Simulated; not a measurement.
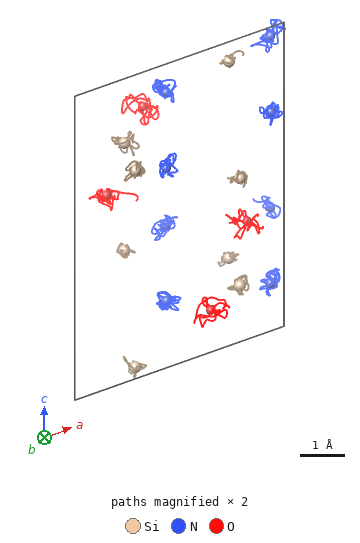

A Born-Oppenheimer molecular dynamics run of a 20-atom cell of Si2N2O (set up in Cmc2_1), 530 fs long. Lines trace each atom's path, in the colour of its element; spheres stand at the starting positions. The excursions are magnified 2 times. Seen along the b axis in the simulation cell.

Computed with DFT PBEsol, scalar-relativistic, plane waves, PAW. Settings: plane-wave cutoff 420 eV; k-point mesh 2 × 2 × 2; Fermi-Dirac smearing 0.0517 eV; volume 1.01 times that of the reference cell; Langevin thermostat (NVT); set temperature 600 K; time step 2 fs; friction 0.02 per fs.

The input:
```yaml
crystal:
  lattice:
    - [0.0, 5.5357954967, 0.0]
    - [4.4755843331, 2.7678977483, -4.8811376018]
    - [-4.4755843331, 2.7678977483, -4.8811376018]
  atoms:
    - { symbol: Si, position: [0.7887454647, 0.5387219155, 0.1855605883] }
    - { symbol: Si, position: [0.2887454647, 0.0387219155, 0.6855605883] }
    - { symbol: Si, position: [0.7369720316, 0.9355605883, 0.2887219155] }
    - { symbol: Si, position: [0.2369720316, 0.4355605883, 0.7887219155] }
    - { symbol: Si, position: [0.7887454647, 0.1855605883, 0.5387219155] }
    - { symbol: Si, position: [0.2887454647, 0.6855605883, 0.0387219155] }
    - { symbol: Si, position: [0.7369720316, 0.2887219155, 0.9355605883] }
    - { symbol: Si, position: [0.2369720316, 0.7887219155, 0.4355605883] }
    - { symbol: "N", position: [0.9344731531, 0.4077543272, 0.9713744026] }
    - { symbol: "N", position: [0.4344731531, 0.9077543272, 0.4713744026] }
    - { symbol: "N", position: [0.4363981171, 0.2213744026, 0.6577543272] }
    - { symbol: "N", position: [0.9363981171, 0.7213744026, 0.1577543272] }
    - { symbol: "N", position: [0.9344731531, 0.9713744026, 0.4077543272] }
    - { symbol: "N", position: [0.4344731531, 0.4713744026, 0.9077543272] }
    - { symbol: "N", position: [0.4363981171, 0.6577543272, 0.2213744026] }
    - { symbol: "N", position: [0.9363981171, 0.1577543272, 0.7213744026] }
    - { symbol: O, position: [0.3234388664, 0.8885887663, 0.8885887663] }
    - { symbol: O, position: [0.8234388664, 0.3885887663, 0.3885887663] }
    - { symbol: O, position: [0.1493836009, 0.6385887663, 0.6385887663] }
    - { symbol: O, position: [0.6493836009, 0.1385887663, 0.1385887663] }
basis:
  ecutwfc: 420
kpoints:
  mp_grid: { grid: [2, 2, 2], shift: [0.5, 0.5, 0.5] }
hamiltonian:
  xc: pbesol
scf:
  occupations: { method: fermi_dirac, width: 0.0517 }
  lower_state_search: "off"
  convergence: { dr2_threshold: 1.0e-07 }
output:
  forces: true
  stress: true
md:
  timestep: 2.0
  n_steps: 265
  ensemble: nvt_langevin
  temperature: 600.0
  initial_velocities: maxwell_boltzmann
  seed: 24874
  friction: 0.02
```

Command:
```bash
dft run input.yaml --threads 4 --pin off --max-ram 9216MiB --backend cpu --events-out ev --progress --plain --runs-dir out
```

What do the traces tell about the motion?

Answer. In the second half of the run the atoms are, in the root-mean-square, this far from where they began (common drift taken out): O 0.15 Å, N 0.11 Å, Si 0.08 Å. That is small against the typical shortest distance between atoms in the first frame, about 1.6 Å: the atoms vibrate about their sites and the arrangement holds. Over the second half the temperature averages 555 K (spread ±80 K). The potential energy in the second half lies on average 61.5 meV per atom above the first frame. The mean pressure there is −0.3 GPa.

The run took 7.5 min on 4 threads of Arm Neoverse V1, with other jobs on the host, peak memory 0.63 GiB.
